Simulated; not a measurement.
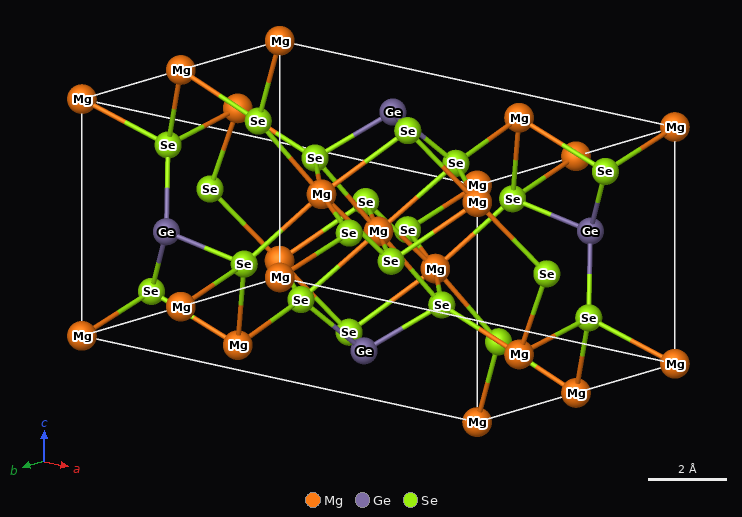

Ball-and-stick drawing of the structure, looking from a general direction. One conventional unit cell is framed, with atoms on its boundary repeated.

Cell parameters: a = 13.500 Å, b = 7.854 Å, c = 6.338 Å, α = 90.00°, β = 90.00°, γ = 90.00°.

Bonds are drawn for Ge–Se up to 2.99 Å, Mg–Se up to 3.39 Å (cut-off distances).

The composition is Mg$_{2}$GeSe$_{4}$.

> What lies around Se?

Each Se has three Mg and one Ge (about 2.7 to 2.8 Å to Mg, 2.4 Å to Ge).

> Describe the bonded network.

The bonds build a three-dimensional framework.

The structure comes from a structure listed in the Materials Project. Earlier steps of the study may have refined or changed the cell and positions. It went into a calculation with the program.

The run behind this (28 atoms in its input) took 12 min of wall time on one thread (processor not recorded). The program was a development build.
